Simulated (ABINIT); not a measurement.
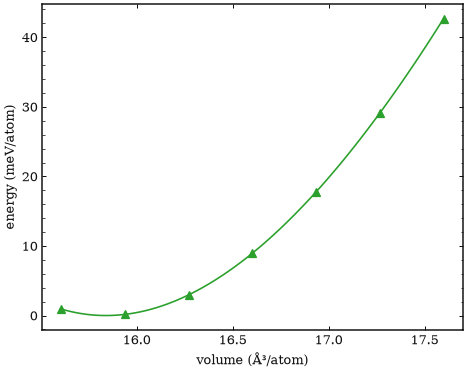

The figure shows the energy against volume.

Calculation (ABINIT 10.8.3): plane-wave DFT, no spin polarisation; energies at scaled volumes of the given cell, shape and fractions fixed, counted from the fit's minimum, third-order Birch-Murnaghan fit. Level: LDA-Teter.

**For which of these solids was it computed?**
A. C, Fd-3m (No. 227)
B. PbS, Fm-3m (No. 225)
C. Al, Fm-3m (No. 225)

C, Al: energy from 0.17 meV/atom to 42.69 meV/atom, V0 15.84 Å³/atom, B0 85.2 GPa. The others give: PbS, energy from 0.05 meV/atom to 46.81 meV/atom, V0 25 Å³/atom, B0 63.1 GPa; C, energy from 0.13 meV/atom to 52.23 meV/atom, V0 5.536 Å³/atom, B0 464 GPa.

For Al, limits of the calculation: pressures at fixed basis lie under the slope of the energies.

For C, limits of the calculation: pressures at fixed basis lie under the slope of the energies.

For PbS, limits of the calculation: pressures at fixed basis lie under the slope of the energies; spin-orbit coupling left out, heavy elements; the cutoff is too low for a sound stress, which is left out.

Run times: 3 timed runs behind this (LDA-Teter equation of state) needed 17 s to 2.2 min of wall time each, on one thread of Arm Neoverse V1 or Arm Neoverse V2. Launch command: `abinit run.abi > log 2>&1`. The hosts were shared, so the times are rough.
